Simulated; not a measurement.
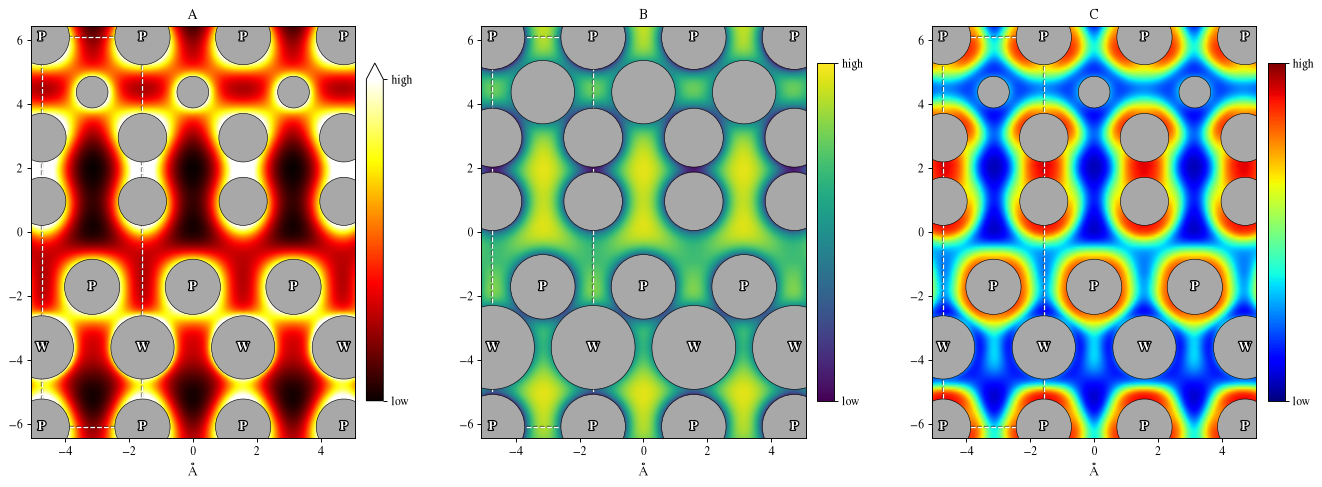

P₂W: 3 fields on the (011) plane of the conventional cell, with unlabelled colour scales. Grey discs cover the atomic cores.

Space group Cmc2₁.

Level of theory: DFT PBEsol, scalar-relativistic, plane waves, PAW.

### The panels show electron localisation function, electrostatic potential energy of an electron and valence pseudo-density in some order. Assign them.

Panel A: valence pseudo-density. Panel B: electrostatic potential energy of an electron (low next to the atoms, rising into the space between them). Panel C: electron localisation function. From the grid: P–W (2.47 Å): the density is about 0.56 e/Å³ at the midpoint; the ELF peaks at about 0.85 in the valence shell of P, 0.8 Å from its nucleus, and is about 0.50 at the midpoint.

A run of the PBEsol single point behind this (6 atoms in its input) took 2.7 min of wall time on 2 threads of Intel Xeon Platinum 8488C (Sapphire Rapids), with a peak memory of 1.4 GiB. The host was shared, so the time is rough. The program was a development build.
